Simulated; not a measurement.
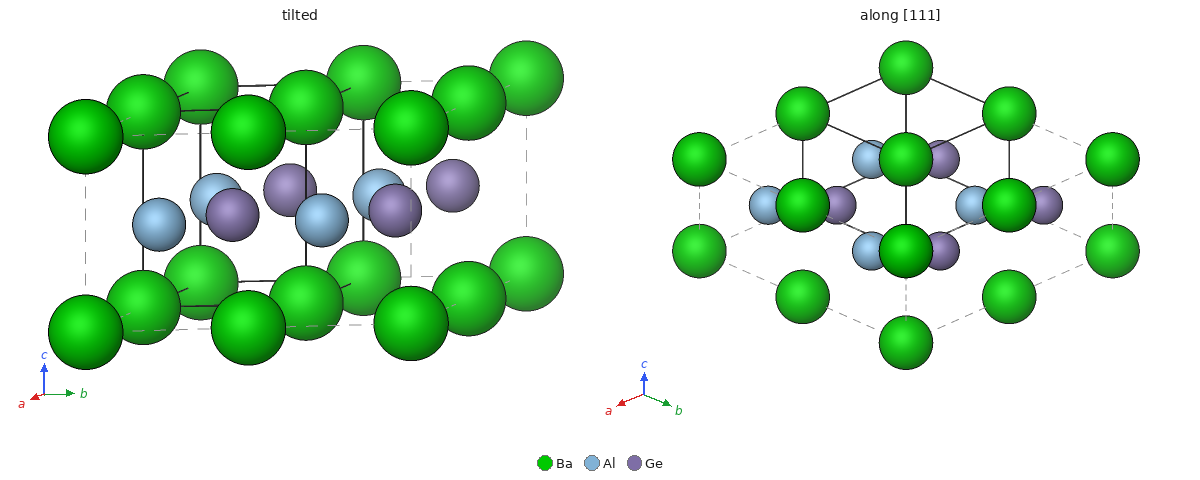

The structure above is drawn in spheres-only style and viewed slightly off an axis and along [111]. 2×2×1 cells are drawn; the solid outline is the conventional unit cell.

In words:

The stoichiometry is BaAlGe. Space group P-6m2 (No. 187), lattice primitive hexagonal. The cell comprises 1 formula unit: 1 Ba, 1 Al, 1 Ge. About every Ba there are six Al and six Ge. The coordination shell of Al holds six Ba and three Ge. The coordination shell of Ge holds six Ba and three Al.

The initial geometry was a structure listed in the Materials Project. Earlier steps of the study may have refined or changed the cell and positions. It was run through an electronic-structure code as a DFT input.

Run time: the PBEsol single point behind this (3 atoms in its input) took 9.9 s on 2 threads (processor not recorded). The program was a development build.
